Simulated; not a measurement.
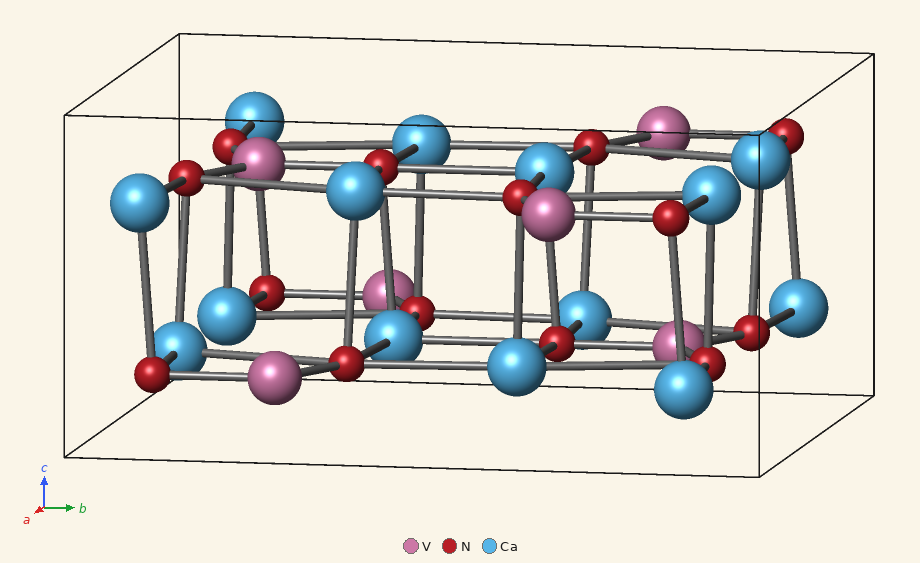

Crystal structure, ball-and-stick style, seen slightly off an axis. The frame is the conventional unit cell; atoms at its boundary are shown with their periodic copies.

Contacts drawn as bonds: Ca–N up to 3.21 Å, N–V up to 2.31 Å (cut-off distances).

The composition is Ca₃VN₃.

Which atoms are bonded to V?

Answer. Three N in a distorted trigonal planar arrangement.

Does the bonding give isolated units, chains, sheets or a framework?

Answer. With all bonds counted the structure is a three-dimensional framework. Leaving out the bonds to Ca, what remains is separate VN3 groups.

Shown is a structure as deposited in the Crystallography Open Database, scaled to 104.5 % of the listed volume, as it stood before any relaxation. It was run through an electronic-structure code as a DFT input.

At this level of theory the cell isn't at rest (stretched, at -6 GPa), so its distances can differ from those at equilibrium, the more so the softer the solid.

Cost: the run behind this (14 atoms in its input) took 53 s of wall time on one thread (processor not recorded). The program was a development build.
